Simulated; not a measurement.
System: Pt, space group Fm-3m (No. 225).

The given structure:
```
CELL_PARAMETERS angstrom
0.00000 3.97011 -3.97011
3.97011 3.97011 0.00000
3.97011 0.00000 -3.97011
ATOMIC_POSITIONS crystal
Pt 0.50000 0.00000 0.50000
Pt 0.50000 0.50000 0.50000
Pt 0.00000 0.00000 0.50000
Pt 0.00000 0.50000 0.50000
Pt 0.50000 0.00000 0.00000
Pt 0.50000 0.50000 0.00000
Pt 0.00000 0.00000 0.00000
Pt 0.00000 0.50000 0.00000
```

Calculation: one atom of a crystal moved along a line, all else fixed, by plane-wave density functional theory with PAW datasets, free energies less that of the undisturbed cell, pressure positive in compression; scalar-relativistic. Level: PBE, no spin polarisation.

```tsv
setting	value
wave cutoff	420 eV
k mesh	14×14×14
occupations	Gaussian
smearing width	0.15 eV
k shift	(0, 0, 0) (mesh steps)
start	relaxed
moved atom	1
direction	(0, 0, 1) (Cartesian unit vector)
```

Describe the result: the energy change, force along the direction (sum over moved atoms) and pressure against displacement. The displacement takes the values −0.30, −0.18, 0.00, 0.24 Å.

The energy rises on both sides of the starting structure, which is therefore a minimum along this path. The energy change is 0.5344 eV/cell at displacement −0.30 Å and 0.3391 eV/cell at 0.24 Å; the lowest computed point is at displacement 0.00 Å (0.0000 eV/cell). The force along the direction (sum over moved atoms) falls from 3.64 eV/Å at displacement −0.30 Å to −2.87 eV/Å at 0.24 Å, and changes sign near 0.00 Å. The pressure goes from 3.121 GPa at displacement −0.30 Å to 2.025 GPa at 0.24 Å, not monotonically, with a low of 0.086 GPa at 0.00 Å.

```csv
displacement (Å),energy change (eV/cell),force along the direction (sum over moved atoms) (eV/Å),pressure (GPa)
-0.30,0.5344,3.64,3.121
-0.18,0.1893,2.12,1.174
0.00,0.0000,0.00,0.086
0.24,0.3391,-2.87,2.025
```

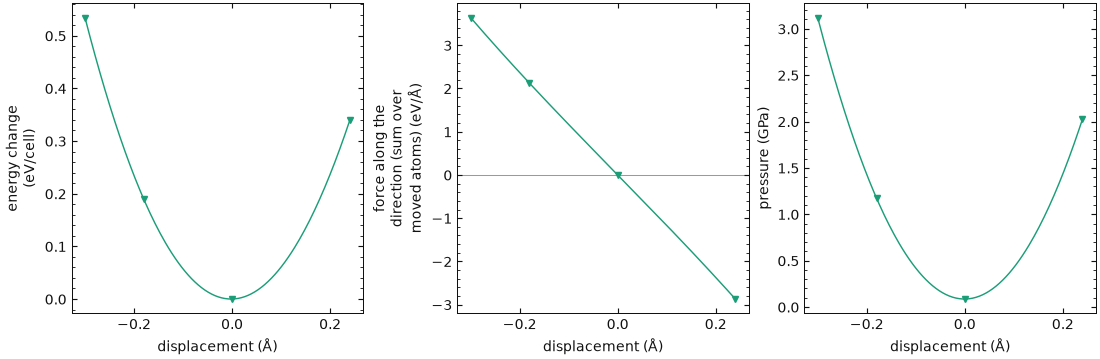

Time and hardware: 4 of the runs behind this (PBE single point; inputs of 8 atoms) needed 27 s to 2.9 min of wall time each, on 1 to 2 threads of Arm Neoverse V2 or Intel Xeon at 2.7 GHz. Launch command of the longest: `dft run input.yaml --threads 1 --pin off --max-ram 2560MiB --backend cpu --events-out ev --progress --plain --runs-dir out`. The hosts were shared, so the times are rough. The program was a development build.
